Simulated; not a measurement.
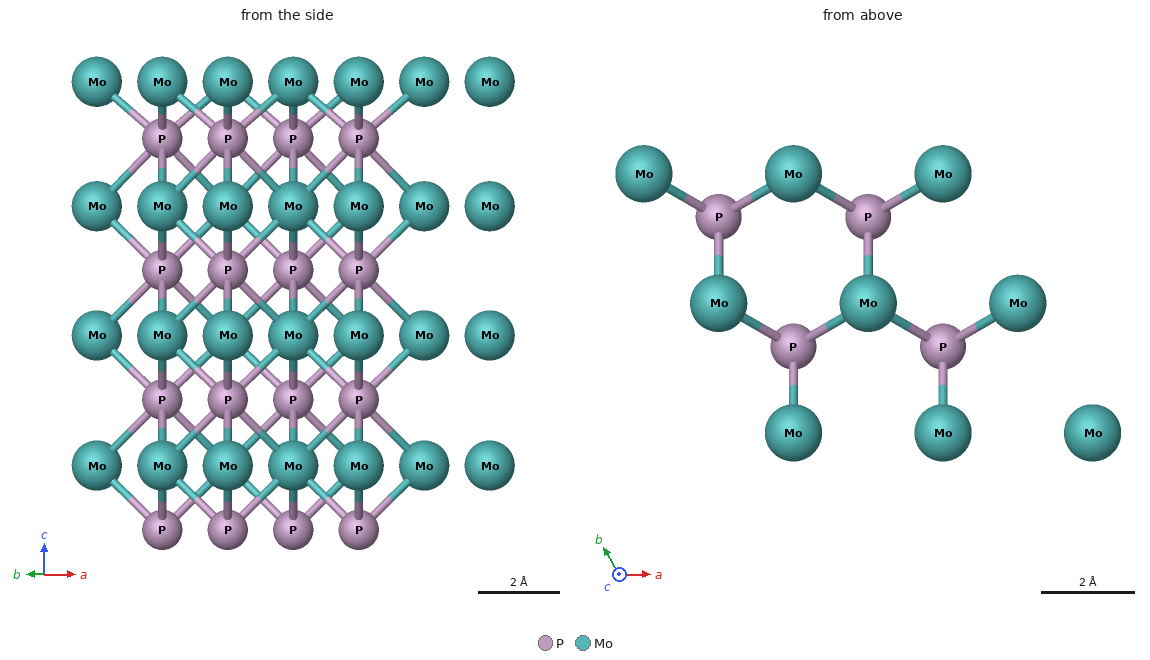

A ball-and-stick picture of a periodic slab, seen from the side and from above. The surface normal points up in side views; the vacuum is left out. 2×2 cells are drawn in the plane, with atoms at the edges repeated.

The cell holds 4 Mo, 4 P. The slab was cut from bulk MoP (P-6m2).

**With which atoms do the two faces end?**

The top face ends in Mo, the bottom face in P. The faces differ, so the slab can carry a dipole.

**How far apart are the outermost atoms along the normal?**

About 11 Å from the lowest to the highest atom.

**Give the sequence of planes from the top.**

Eight planes: Mo / P / Mo / P / Mo / P / Mo / P.

**Which lattice plane is parallel to the surface?**

(0 0 1).

Results below were computed with DFT PBE, scalar-relativistic, plane waves, PAW; the settings were an energy cutoff of 420 eV, the zone sampled with 12×12×1 points, Gaussian smearing of 0.1 eV, no spin polarisation.

**What is the work function on either side?**

4.11 eV at the top and 5.59 eV at the bottom.

Starting structure: a structure based on an entry of the Crystallography Open Database, from which, or from its relaxed cell, a slab was cut. The atoms were relaxed in a fixed cell with DFT PBE, scalar-relativistic, plane waves, PAW.

The PBE relaxation behind this (8 atoms in its input) took 94 s of wall time on one thread of Intel Xeon Platinum 8375C (Ice Lake), with a peak memory of 0.56 GiB. Command: `dft run input.yaml --threads 1 --pin off --max-ram 2560MiB --backend cpu --events-out ev --progress --plain --runs-dir out`. The host was shared, so the time is rough. The program was a development build.
